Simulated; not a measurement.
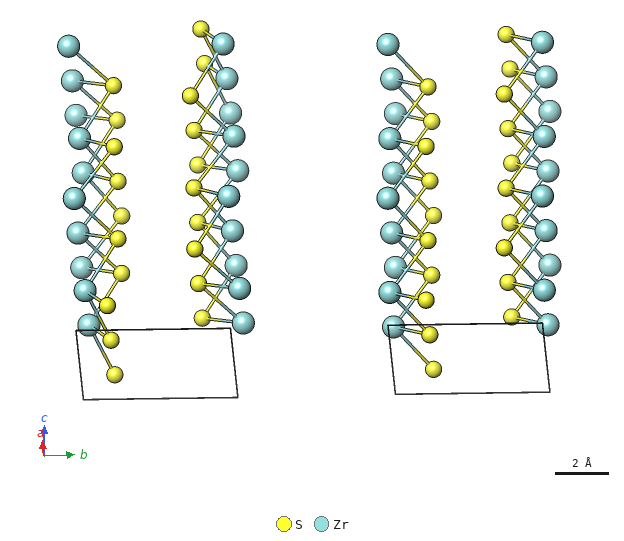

Two geometries of a slab of composition ZrS$_{2}$ (cut from the P-3m1 phase), drawn at one scale. One is the start of a relaxation, the other its converged end. The picture is a ball-and-stick view of the 2 × 1 repeat of the cell, outlined in the plane, without the vacuum, seen from a free direction.

These are results of an electronic-structure code, DFT PBEsol, scalar-relativistic, plane waves, PAW, not measurements. Settings: plane-wave cutoff 420 eV; k-point mesh 7 × 5 × 1; occupations gaussian; smearing width 0.05 eV; no spin polarisation; dipole correction; atoms relaxed in a fixed cell; force threshold 0.02 eV/Å; at most 60 steps.

Q: Which of the two is the end point?

A: The left one is the relaxed one. Case: (1 0 0) slab, atoms relaxed. The slab is the (1 0 0) face of ZrS2. The largest moves relative to the layer's centre, 0.34 Å, are those of S atoms. Largest moves by element: S 0.34 Å, Zr 0.29 Å. The cell doesn't change. Among the contacts that change: S–Zr 2.549 → 2.431 Å, S–Zr 2.549 → 2.612 Å, S–Zr 2.549 → 2.495 Å, S–Zr 2.549 → 2.586 Å. Bond angles that change, for instance: S–Zr–S 180.0° → 161.7°, S–Zr–S 90.7° → 106.2°, S–Zr–S 90.7° → 96.5°. After 5 accepted moves (6 points after the start) the energy has fallen by 0.721 eV per cell of the calculation. The largest force component goes from 2.1 to 0.013 eV/Å. 1 step only repeated the SCF at the same geometry.

Cost: the PBEsol relaxation behind this (12 atoms in its input) took 4.4 min on one thread (processor not recorded). The program was a development build.
